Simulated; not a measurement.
System: a slab cut from Al (slab content Al₁₄), space group Fm-3m (No. 225).

The given structure:
```xyz
1
Lattice="0.0000 2.0203 2.0203 2.0203 0.0000 2.0203 2.0203 2.0203 0.0000" Properties=species:S:1:pos:R:3 pbc="T T T"
Al    0.0000    0.0000    0.0000
```

How it was computed, with an electronic-structure code: spacing and rumpling of the atomic planes of a slab cut from the relaxed bulk cell along the Miller plane (conventional indices), bottom to top, after all atoms relax, plane waves with PAW datasets, Γ-centred k mesh. Level: PBE, no spin polarisation.

space group in which the indices count 225; Miller index h 2; Miller index k 1; Miller index l 1; top plane Al; bottom plane Al; planes 14; surface cell (1, 1); slab thickness as cut 10.72 Å; vacuum 15 Å; surface area 20 Å²; surface a 2.857 Å; surface b 6.999 Å; surface angle 90 °; slab atoms 14; wave cutoff 420 eV; k mesh 12×5×1; occupations Gaussian; smearing width 0.1 eV; boundary dipole corrected.

What does the calculation give for the spacing change of each pair of planes? The cases: 1–2; 2–3; 3–4; 4–5; 5–6; 6–7; 7–8; 8–9; 9–10; 10–11; 11–12; 12–13; 13–14.

The least value, −0.139 Å, is that of 2–3 and 12–13, and the largest, 0.145 Å, that of 3–4 and 11–12.

```tsv
pair of planes	spacing change (Å)	spacing to next (Å)
1–2	-0.013	0.812
2–3	-0.139	0.685
3–4	0.145	0.970
4–5	-0.023	0.802
5–6	-0.043	0.782
6–7	0.035	0.860
7–8	-0.010	0.815
8–9	0.035	0.860
9–10	-0.043	0.782
10–11	-0.023	0.802
11–12	0.145	0.970
12–13	-0.139	0.685
13–14	-0.013	0.812
```

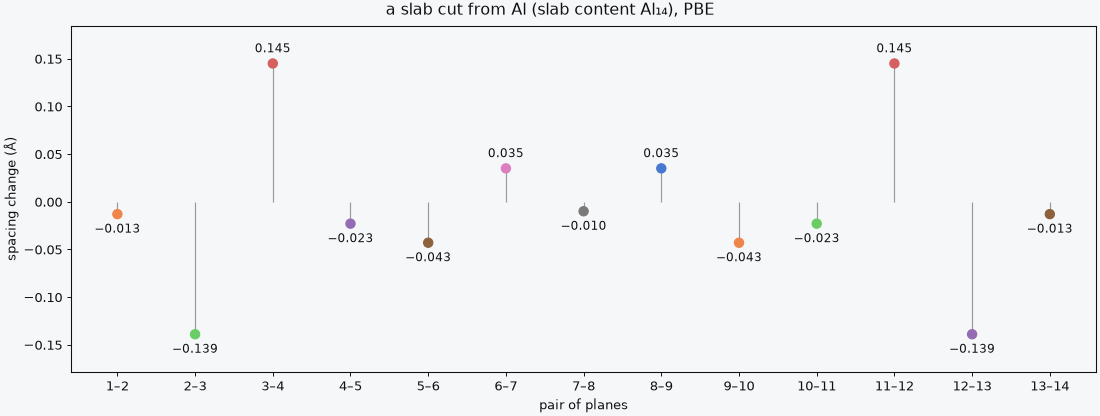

Caveats: coarse k mesh; k mesh lowers the symmetry; xc potential rough in thin density.

Wall time of the runs: PBE cell relaxation, 2.4 s on 2 threads; PBE single point (2 runs), 8.9 to 59 s each on one thread; PBE relaxation (14 atoms), 2.4 min on one thread. They ran on Arm Neoverse V1. Launch command of the longest: `dft run input.yaml --threads 1 --pin off --max-ram 2560MiB --backend cpu --events-out ev --progress --plain --runs-dir out`. The times give a sense of scale, and aren't a controlled comparison. The hosts were shared, and the program was a development build.
